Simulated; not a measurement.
A series of calculations on TaCuN2

Part 1: Relaxation

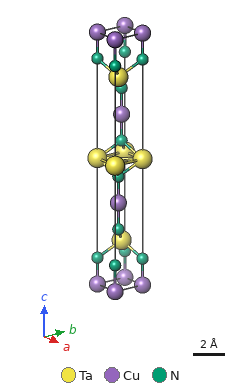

Starting structure of crystalline TaCuN2 (set up in R-3m). Style: ball-and-stick. Shown: the conventional cell (3 times the calculation's cell), slightly off an axis. Lengths and directions refer to the drawn axes.

Case: volume × 0.88, shape and atoms relaxed.

These are results of an electronic-structure code, DFT r2SCAN, scalar-relativistic, plane waves, PAW, not measurements.

Input
```yaml
crystal:
  lattice:
    - [1.4955778487, 0.8634722736, 5.6178958459]
    - [-1.4955778487, 0.8634722736, 5.6178958459]
    - [0.0, -1.7269445471, 5.6178958459]
  atoms:
    - { symbol: Ta, position: [0.5, 0.5, 0.5] }
    - { symbol: Cu, position: [0.0, 0.0, 0.0] }
    - { symbol: "N", position: [0.1045268574, 0.1045268574, 0.1045268574] }
    - { symbol: "N", position: [0.8954731426, 0.8954731426, 0.8954731426] }
basis:
  ecutwfc: 500
kpoints:
  mp_grid: { grid: [12, 12, 12] }
hamiltonian:
  xc: r2scan
scf:
  occupations: { method: gaussian, width: 0.02 }
output:
  forces: true
  stress: true
  eigenvalues: true
relax:
  adjacent_minimum: "off"
  f_tol: 0.01
  max_steps: 30
  cell: { stress_tol: 0.1, fix: [volume] }
```

Run as
```bash
dft run input.yaml --threads 1 --pin off --max-ram 2560MiB --backend cpu --events-out ev --progress --plain --runs-dir out
```

Predict the outcome.

Answer. The largest moves relative to the cell, 0.010 Å, are those of N3 and N4. N3 goes along −c. Cu and Ta stay in place. The drawn cell changes at constant volume: a = b 2.991 → 2.984 Å (−0.3 %), c 16.854 → 16.939 Å (+0.5 %). Near-neighbour distances that change, for instance: Ta1–Ta1 2.991 → 2.984 Å, Ta1–N3 2.020 → 2.024 Å. The space group stays R-3m (No. 166). The energy falls by 1.0 meV per atom in 3 accepted moves (4 points after the start). Largest force component: 0.28 eV/Å at the start, 0.0042 eV/Å at the end. Pressure: 36.76 GPa at the start and 35.83 GPa at the end. The SCF was repeated once at an unchanged geometry on a basis and grid sized afresh for the cell, which shifted the energy by less than 0.05 meV per atom at most.

History of the run:

```
step  E − E(0), meV/atom  largest force component, eV/Å  pressure, GPa                      note
   0                0.00                         0.2849          36.76                          
   1               -0.93                         0.0555          35.57                          
   2               -1.02                         0.0124          35.84                          
   3               -1.02                         0.0042          35.83                          
   4               -1.02                         0.0042          35.83  same geometry, new basis
```

Part 2: Relaxation

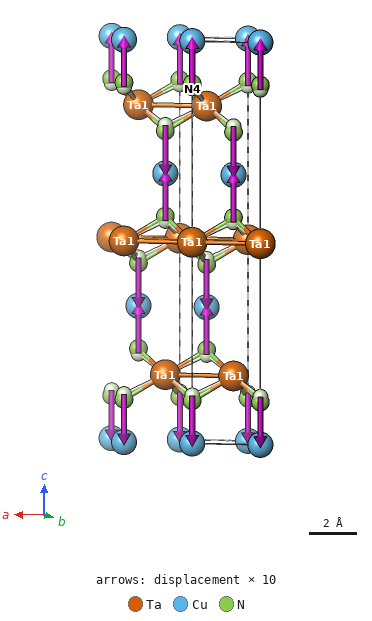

A relaxation of crystalline TaCuN2 (set up in R-3m) (coarse preliminary run). The starting structure is drawn faded, the final one solid; purple arrows show the displacements (the part carried along by the change of the cell is left out), 10 times their true length.

Style: ball-and-stick. Shown: the conventional cell (3 times the calculation's cell), repeated 2 × 1 × 1 with one cell outlined, from a free direction. Lengths and directions refer to the drawn axes.

All numbers below come from DFT r2SCAN, scalar-relativistic, plane waves, PAW.

Input file:
```yaml
crystal:
  lattice:
    - [1.5680009383, 0.9052857638, 5.81267]
    - [-1.5680009383, 0.9052857638, 5.81267]
    - [0.0, -1.8105715276, 5.81267]
  atoms:
    - { symbol: Ta, position: [0.5, 0.5, 0.5] }
    - { symbol: Cu, position: [0.0, 0.0, 0.0] }
    - { symbol: "N", position: [0.119, 0.119, 0.119] }
    - { symbol: "N", position: [0.881, 0.881, 0.881] }
basis:
  ecutwfc: 500
kpoints:
  mp_grid: { grid: [6, 6, 6] }
hamiltonian:
  xc: r2scan
scf:
  occupations: { method: gaussian, width: 0.1 }
output:
  forces: true
  stress: true
  eigenvalues: true
relax:
  adjacent_minimum: "off"
  f_tol: 0.05
  max_steps: 80
  cell: { stress_tol: 0.5 }
```

Launched with:
```bash
dft run input.yaml --threads 1 --pin off --max-ram 2560MiB --backend cpu --events-out ev --progress --plain --runs-dir out
```

**Atoms of which element are displaced furthest, and by how much?**

Nitrogen: up to 0.22 Å, against 0.00 Å for copper.

**Describe the change and its energy.**

The energy falls by 387 meV per atom in 3 accepted moves (4 points after the start). Largest force component: 6.7 eV/Å at the start, 0.012 eV/Å at the end. Pressure: 20.93 GPa at the start and 0.02 GPa at the end. The SCF was repeated once at an unchanged geometry on a basis and grid sized afresh for the cell, which shifted the energy by less than 0.05 meV per atom at most. The largest moves relative to the cell, 0.22 Å, are those of N3 and N4. N4 goes along +c. Cu and Ta stay in place. Cell: a = b 3.136 → 3.138 Å (+0.1 %), c 17.438 → 17.402 Å (−0.2 %). Volume −0.1 %. Among the contacts that change: Cu2–N3 2.075 → 1.846 Å, Ta1–N3 1.992 → 2.096 Å. Bond angles that change, for instance: Ta1–N4–Ta1 103.8° → 96.9°, Ta1–N4–Cu2 114.7° → 120.2°. The space group stays R-3m (No. 166). The run took 34 s on 1 thread of Arm Neoverse V1 (shared host), peak memory 0.48 GiB.

Part 3: A change

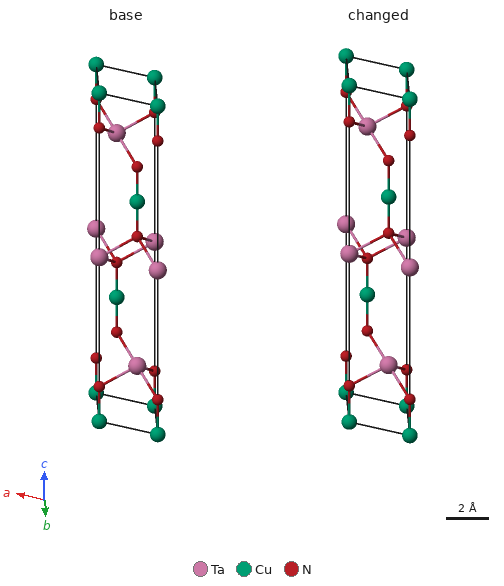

Left: a crystal of TaCuN2 (set up in R-3m). Right: the same structure after one change, at the same scale. The picture is a ball-and-stick view of the conventional cell (3 times the calculation's cell), seen from a free direction. Lengths and directions refer to the drawn axes.

The calculation used DFT r2SCAN, scalar-relativistic, plane waves, PAW. Set-up: plane-wave cutoff 500 eV; k-point mesh 12 × 12 × 12; occupations gaussian; smearing width 0.02 eV; no spin polarisation.

Which change leads from the left to the right?

The volume is changed by +10.0 %. The cell's shape and the atoms are relaxed at that volume.

What does the change do?

Cell: a = b 3.139 → 3.253 Å (+3.6 %), c 17.388 → 17.813 Å (+2.4 %). Volume +10.0 %. The largest moves relative to the cell, 0.029 Å, are those of N atoms. Ta and Cu stay in place. Near-neighbour distances before and after: Cu–N 1.845 → 1.919 Å, N–Ta 2.096 → 2.152 Å. The space group stays R-3m (No. 166). It costs 71.3 meV per atom. Pressure: 0.0 GPa before, −17.0 GPa after.
